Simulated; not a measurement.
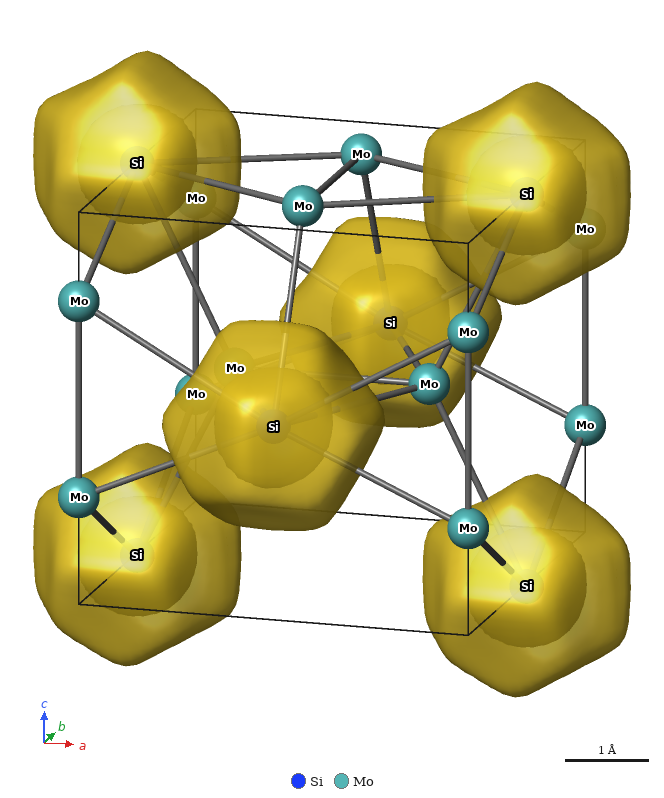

*SiMo3. Isosurface of the electron localisation function at 0.55 (yellow), seen slightly off an axis. Core shells and regions of very low density are left out. Sticks mark near contacts.*

Space group P4₂mc; not relaxed (largest force 0.8 eV/Å); computed without spin polarisation.

The calculation used an electronic-structure code, DFT PBE, scalar-relativistic, plane waves, PAW.

Core electrons are frozen (PAW), and the valence fields are smoothed inside the atomic spheres.

```
CELL_PARAMETERS angstrom
0.00000 0.00000 4.90645
4.90645 0.00000 0.00000
0.00000 4.90645 0.00000
ATOMIC_POSITIONS crystal
Si 0.00000 0.50000 0.99294
Si 0.50000 0.00000 0.49294
Mo 0.50000 0.75000 0.98957
Mo 0.00000 0.00000 0.77293
Mo 0.50000 0.25000 0.98957
Mo 0.00000 0.00000 0.27293
Mo 0.75000 0.50000 0.48957
Mo 0.25000 0.50000 0.48957
```

Describe the localisation domains.

Answer. At this value the surface marks out two regions wrapped around Si (the valence shell of each), counted in one cell of 8 atoms. Regions shared between cells count once.

Values along some short contacts:
Mo–Mo (2.45 Å): the ELF is about 0.30 at the midpoint. Si–Mo (2.68 Å): the ELF peaks at about 0.65 in the valence shell of Si, 0.9 Å from its nucleus, and is about 0.30 at the midpoint.

The PBE single point behind this (8 atoms in its input) took 71 s of wall time on 2 threads of AMD EPYC 7571, with a peak memory of 0.67 GiB. The command was `dft run input.yaml --threads 2 --pin off --max-ram 5120MiB --backend cpu --events-out ev --progress --plain --runs-dir out`. The host was shared with other jobs. The program was a development build.
